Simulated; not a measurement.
# Energy of AlGa3N4 along a shift of atoms along one path

System: AlGa3N4 (P-43m, 8 atoms in the cell).
Method: DFT PBEsol, scalar-relativistic, plane waves, PAW, no spin polarisation.

The 8 runs differ only in the geometry, by a shift of atoms along one path in a fixed cell. The shift s is measured from run 5: N5 moves along the Cartesian direction (0.58, 0.58, −0.58), and N6, N7 and N8 with it in fixed proportion. The structure derives from a Materials Project entry.

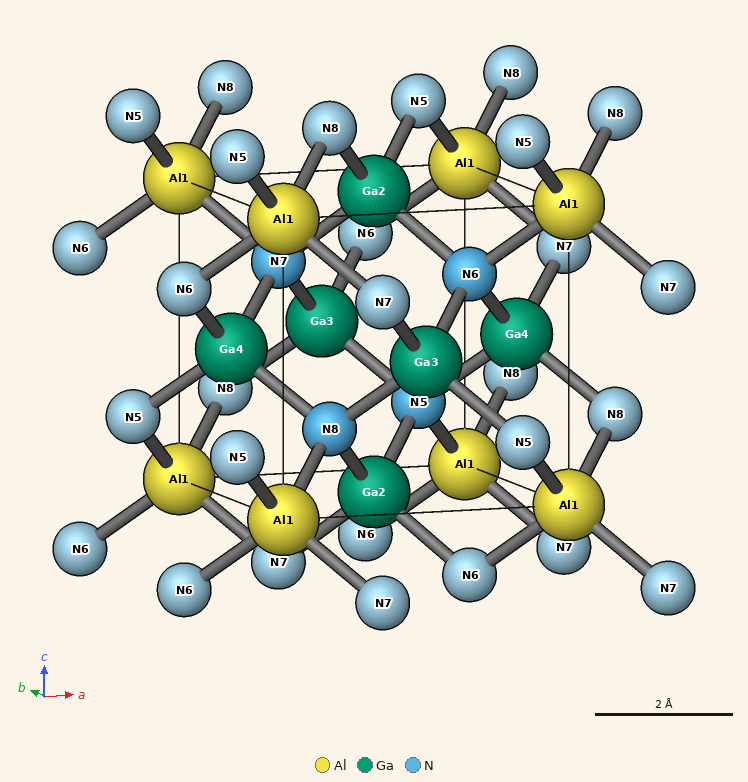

Figure 1. The structure of run 5 (ball-and-stick view of the cell of the calculation, seen slightly off an axis; neighbours outside the cell are drawn fainter; atoms are numbered from 1 in the order of the input). An atom can appear more than once, as a periodic image.

### Input of run 5
```yaml
crystal:
  lattice:
    - [4.4676279409, 0.0, 0.0]
    - [0.0, 4.4676279409, 0.0]
    - [0.0, 0.0, 4.4676279409]
  atoms:
    - { symbol: Al, position: [0.0, 0.0, 0.0] }
    - { symbol: Ga, position: [0.5, 0.5, 0.0] }
    - { symbol: Ga, position: [0.5, 0.0, 0.5] }
    - { symbol: Ga, position: [0.0, 0.5, 0.5] }
    - { symbol: "N", position: [0.7453386916, 0.7453386916, 0.2546613084] }
    - { symbol: "N", position: [0.7453386916, 0.2546613084, 0.7453386916] }
    - { symbol: "N", position: [0.2546613084, 0.7453386916, 0.7453386916] }
    - { symbol: "N", position: [0.2546613084, 0.2546613084, 0.2546613084] }
basis:
  ecutwfc: 420
kpoints:
  mp_grid: { grid: [6, 6, 6] }
hamiltonian:
  xc: pbesol
scf:
  occupations: { method: gaussian, width: 0.05 }
output:
  forces: true
  stress: true
  eigenvalues: true
```

Command:
```bash
dft run input.yaml --threads 2 --pin off --max-ram 5120MiB --backend cpu --events-out ev --progress --plain --runs-dir out
```

Lattice vectors (Å) and fractional positions of run 5:
```
   4.467628    0.000000    0.000000
   0.000000    4.467628    0.000000
   0.000000    0.000000    4.467628
Al  0.000000  0.000000  0.000000
Ga  0.500000  0.500000  0.000000
Ga  0.500000  0.000000  0.500000
Ga  0.000000  0.500000  0.500000
N   0.745339  0.745339  0.254661
N   0.745339  0.254661  0.745339
N   0.254661  0.745339  0.745339
N   0.254661  0.254661  0.254661
```

Run 4 differs from it as follows:
```diff
-    - { symbol: "N", position: [0.7453386916, 0.7453386916, 0.2546613084] }
-    - { symbol: "N", position: [0.7453386916, 0.2546613084, 0.7453386916] }
-    - { symbol: "N", position: [0.2546613084, 0.7453386916, 0.7453386916] }
-    - { symbol: "N", position: [0.2546613084, 0.2546613084, 0.2546613084] }
+    - { symbol: "N", position: [0.7356464633, 0.7356464633, 0.2643535367] }
+    - { symbol: "N", position: [0.7356464633, 0.2643535367, 0.7356464633] }
+    - { symbol: "N", position: [0.2643535367, 0.7356464633, 0.7356464633] }
+    - { symbol: "N", position: [0.2643535367, 0.2643535367, 0.2643535367] }
```

### Results, with one run withheld

```tsv
run	shift s of N5 (Å)	free energy per atom, from the lowest run given (meV)	pressure (GPa)	gap on the mesh (eV)	force along the path (eV/Å)
1	−0.2250	398.19	10.78	1.74	20.361
2	−0.1875	306.88	8.55	1.85	18.574
3	−0.1500	224.32	6.52	1.95	16.619
4	−0.0750	?	?	?	?
5	0.0000	0.00	0.87	2.21	6.671
6	0.1500	4.89	0.82	2.34	−8.243
7	0.2250	128.57	3.78	2.26	−18.530
8	0.3000	360.71	9.40	1.87	−31.511
```

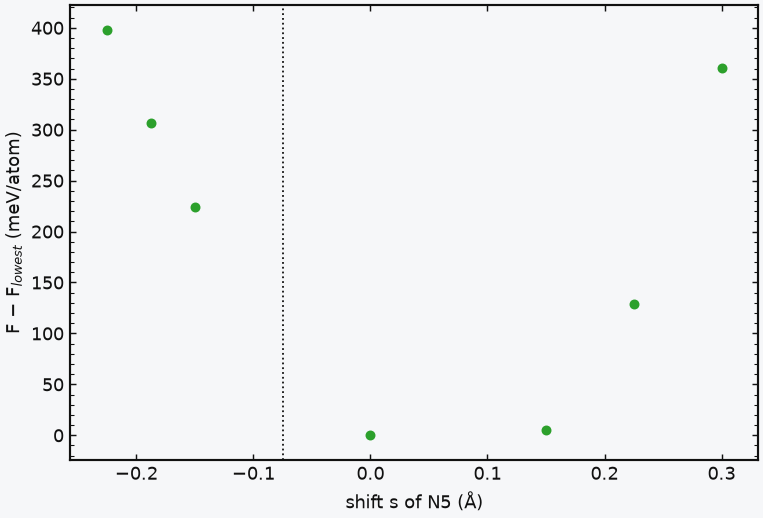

Figure 2. Free energy per atom of the runs given; the dotted line marks run 4.

What should run 4 give?

A cubic polynomial in the coordinate, fitted to the 7 runs given, misses them by at most 2.89 meV per atom. With x = s − 0.0161, it reads F = −15.284 − 691 x + 5527.3 x² + 5472.8 x³ (meV per atom). At run 4 it gives 89.40 meV per atom, and the run itself gives 88.94. The slope of the fit gives a force −dF/ds of 12.495 eV/Å along the path (summed over the atoms that move), and the printed forces give 12.123 eV/Å. The fit has its minimum at s = 0.0737 Å. The gap on the mesh lies between 1.74 eV (run 1) and 2.34 eV (run 6); run 4 has 2.10 eV. These are gaps of this functional on this mesh, which can miss the band edges; they aren't the measured gap.

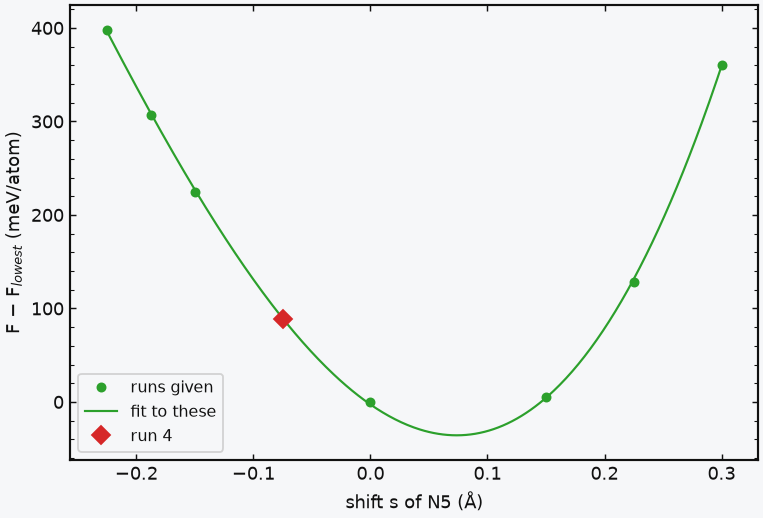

Figure 3. The fit and the withheld run.

### Output, shortened to warnings, some set-up lines, iterations and results (run 4)
```
Basis set: ecut = 420 eV, 1743 PW (Γ), exchange–correlation on 60×60×60 points (8 copies of the dense FFT grid, shifted against one another)
Symmetry: 24 space group operations
k-points: 20 of 216 (time reversal used)
Initial density: superposition of atomic densities (neutral atoms: chi_scale 0, normalization atom), corrected by the library's trained network
[...]
SCF iter   1: F=—  HF=-13273.471764 eV  |F-HF|=—  |Δ(HF+E_count)|=         —  Δρ=1.14e-2  dr2=1.12e-1  ethr=1.77e-3  ⟨swp⟩=7.0  Hψ=3145  notcnv=0
SCF iter   2: F=—  HF=-13273.439871 eV  |F-HF|=—  |Δ(HF+E_count)|=   3.19e-2  Δρ=1.82e-3  dr2=3.56e-3  ethr=1.80e-4  ⟨swp⟩=2.0  Hψ=1205  notcnv=0  defer=66
SCF iter   3: F=—  HF=-13273.439224 eV  |F-HF|=—  |Δ(HF+E_count)|=   6.47e-4  Δρ=8.78e-4  dr2=8.17e-4  ethr=5.74e-6  ⟨swp⟩=2.1  Hψ=896  notcnv=0  defer=46
SCF iter   4: F=—  HF=-13273.439118 eV  |F-HF|=—  |Δ(HF+E_count)|=   1.07e-4  Δρ=1.62e-4  dr2=2.25e-5  ethr=1.32e-6  ⟨swp⟩=2.0  Hψ=954  notcnv=0  defer=46
SCF iter   5: F=—  HF=-13273.439072 eV  |F-HF|=—  |Δ(HF+E_count)|=   4.57e-5  Δρ=1.12e-4  dr2=5.81e-6  ethr=3.62e-8  ⟨swp⟩=2.0  Hψ=1334  notcnv=0  defer=46
SCF iter   6: F=—  HF=-13273.439072 eV  |F-HF|=—  |Δ(HF+E_count)|=   2.18e-7  Δρ=4.36e-5  dr2=1.00e-6  ethr=9.37e-9  ⟨swp⟩=2.2  Hψ=1107  notcnv=0  defer=46
SCF iter   7: F=-13273.439072 eV  HF=-13273.439072 eV  |F-HF|=2.35e-8  |Δ(HF+E_count)|=   8.71e-9  Δρ=9.01e-6  dr2=4.47e-8  ethr=1.61e-10  ⟨swp⟩=6.8  Hψ=3528  notcnv=0
SCF 1 converged in 7 iterations: F = -13273.439072 eV  dr2 = 4.47e-8
SCF converged after 7 iterations
Free energy (F): -13273.439072 eV
Harris-Foulkes:  -13273.439072 eV  (|F-HF|=2.35e-8)
Internal energy: -13273.439072 eV  (E = F + TS)
E sigma→0 (E₀):  -13273.439072 eV
Fermi energy:    10.179718 eV
--- Per-component energies (eV) ---
  E_band       = -12.470642
  E_kinetic    = 899.119487
  E_local      = -6696.011282  (includes V_loc(G=0)·N_el)
  E_nonlocal   = 1481.954155
  E_hartree    = 3072.129344
  E_xc         = -484.369543
  E_vxc        = -509.890976  (∫ρ·V_xc dr)
  E_paw        = -6804.049503  (= ΣΔE_a)
  E_vpaw       = -1331.893613  (= ΣTr[D̂ρ^β])
  E_aug_tail   = 0.000079  (compensation charges beyond the density's cutoff)
  E_ewald      = -4744.932277
  E_core_change = 2.720468  (= ΣΔE_core)
  E_smearing   = -0.000000  (= −TS)
  E_closure    = 0.000000  (closes the sum)
  Σ components = -13273.439072   (vs F -13273.439072, Δ=0.00e0)
--- Forces (eV/Å), atoms counted from 1 ---
  atom   1  Al    -0.00000000     0.00000000    -0.00000000
  atom   2  Ga    -0.00000000    -0.00000000    -0.00000000
  atom   3  Ga    -0.00000000     0.00000000    -0.00000000
  atom   4  Ga    -0.00000000     0.00000000     0.00000000
  atom   5  N      1.74974132     1.74974132    -1.74974132
  atom   6  N      1.74974132    -1.74974132     1.74974132
  atom   7  N     -1.74974132     1.74974132     1.74974132
  atom   8  N     -1.74974132    -1.74974132    -1.74974132
  max |Σ_I F_I| component: 6.66e-16 eV/Å
--- Stress (GPa, compression-positive) ---
        3.140662      -0.000000       0.000000
        0.000000       3.140662       0.000000
        0.000000      -0.000000       3.140662
  P = ⅓ Tr σ = 3.1407 GPa (31.407 kbar)
```

Cost: 8 timed runs behind this (PBEsol single point; inputs of 8 atoms) took 2.9 to 3.2 s of wall time each (median 3 s), on 2 threads of AMD EPYC 7R43 (Zen 3). The hosts were shared, and the program was a development build.
